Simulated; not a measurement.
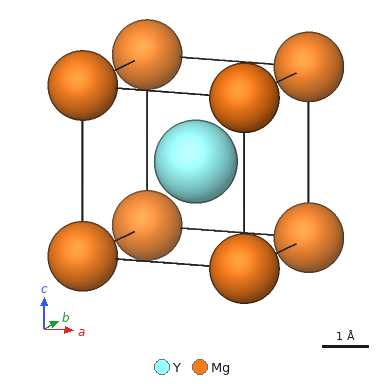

Spheres-only representation of a periodic structure, projected slightly off an axis. The conventional unit cell is drawn as a box. Cell: a = 3.80 Å, b = 3.80 Å, c = 3.80 Å, α = 90.00°, β = 90.00°, γ = 90.00°.

The initial geometry was a structure as deposited in the Crystallography Open Database. Earlier steps of the study may have refined or changed the cell and positions. It went into a calculation with the program.

> Give a description of the structure.

The structure is one of YMg. Space group: Pm-3m (No. 221). Lattice: primitive cubic. It belongs to the family called caesium chloride (CsCl, B2) type. Atoms per cell: 2 (1 Y, 1 Mg). Each Y has eight Mg in a cubic arrangement at about 3.3 Å. Mg bonds to eight Y in a cubic arrangement at about 3.3 Å.

Electronic-structure method: unnamed code, DFT r2SCAN, scalar-relativistic, plane waves, PAW. Parameters: a cutoff energy of 500 eV, k-point mesh 12×12×12, Gaussian smearing of 0.1 eV, no spin polarisation.

> What is the electronic character?

No gap: in this calculation bands cross the Fermi level.

> List the Bader charges.

Y +1.01 e; Mg -1.01 e.

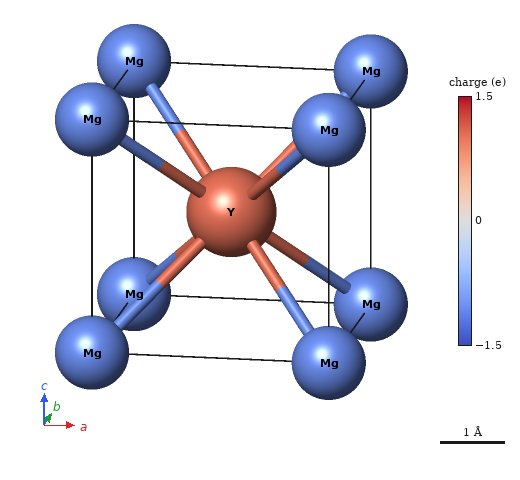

The atoms coloured by those charges. The run's cell of 2 atoms is drawn.

> Is the structure in equilibrium?

Nearly. All forces vanish to within 0.01 eV/Å. The pressure is 0.4 GPa, so the cell would expand.

The r2SCAN single point behind this (2 atoms in its input) took 35 s on one thread of Arm Neoverse V1. Command: `dft run input.yaml --threads 1 --pin off --max-ram 2560MiB --backend cpu --events-out ev --progress --plain --runs-dir out`. The host was shared with other jobs. The program was a development build.
